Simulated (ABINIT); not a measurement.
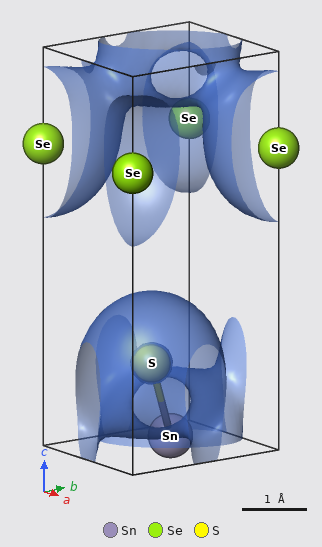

SnSeS. Isosurface of the valence charge density (pseudo) at 0.3 e/Å³ (blue), seen slightly off an axis. Sticks mark near contacts.

Space group P3m1; a cell that goes back to a database of computed crystals (as listed there, or changed since), not necessarily the ambient phase.

The calculation used Kohn-Sham DFT of a periodic cell, PBE, JTH PAW PBE v2.0 (ABINIT 10.8.3).

In a PAW calculation such maps are meaningful between the atoms, not at the nuclei.

Which contacts does the surface bridge?

At this value the density is joined into sheets; it holds about 80 % of the electrons treated as valence. It bridges the shortest Sn–S (2.61 Å) and Sn–Se (2.69 Å) contacts, where the density stays above the isovalue. On the grid the lowest density along these lines, outside the cores, is 0.41 e/Å³ (Sn–S, 2.61 Å) and 0.4 e/Å³ (Sn–Se, 2.69 Å).

Timing: the PBE single point behind this (3 atoms in its input) took 44 s of wall time on one thread of Arm Neoverse V2. The command was `abinit run.abi > log 2>&1`. The host was shared with other jobs.
